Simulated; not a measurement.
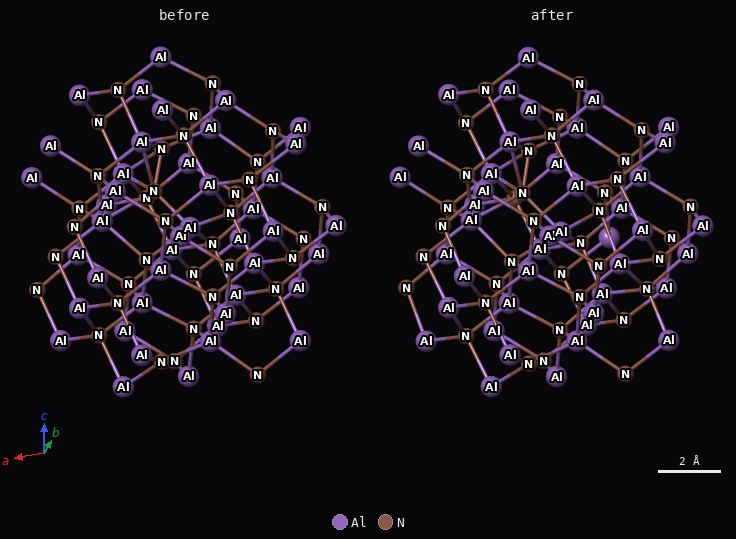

The structure of a defect cell of composition Al₁₈N₁₉ (cell charge −2) before (left) and after (right) a relaxation, at one scale.

Style: ball-and-stick. Shown: the atoms within 5.8 Å of the atom that moves most (axes of the larger cell on standard axes (2 times the calculation's cell) (origin shifted)), from a free direction.

Case: N interstitial, charge -2, atoms relaxed at the host's cell.

Theory: DFT PBE, scalar-relativistic, plane waves, PAW. Set-up: plane-wave cutoff 420 eV; k-point mesh 2 × 2 × 2; occupations gaussian; smearing width 0.01 eV; mesh shifted by (0.5, 0.5, 0.5); collinear spin; atoms relaxed in a fixed cell; force threshold 0.025 eV/Å; at most 45 steps.

> Describe what moved and what it gained.

The atom that moves furthest is an Al atom (0.18 Å along [−1 0 −3]). By element the largest moves are Al 0.18 Å, N 0.11 Å. The lattice vectors keep their values. Some distances before and after: Al–N 1.678 → 1.795 Å, Al–N 1.897 → 1.986 Å, Al–N 2.084 → 2.004 Å, Al–N 2.031 → 2.098 Å. Bond angles that change, for instance: Al–N–Al 102.8° → 90.2°, Al–N–Al 111.7° → 100.3°, N–Al–N 113.0° → 105.9°. The energy falls by 0.743 eV per cell of the calculation in 8 accepted moves (10 points after the start). The largest force component goes from 2.8 to 0.015 eV/Å. The line search rejected the trial step at point 4 of the run, counted from 0. 1 step only repeated the SCF at the same geometry. The run took 3.8 min on 4 threads of AMD EPYC 7R43 64-Core Processor (Zen 3), on a shared host, peak memory 1.2 GiB.

Limits of the set-up: the periodic images lie only 7.4 Å apart, so the values are limited by the cell's size; the cell is charged, on a uniform background, and energies carry no finite-size correction.
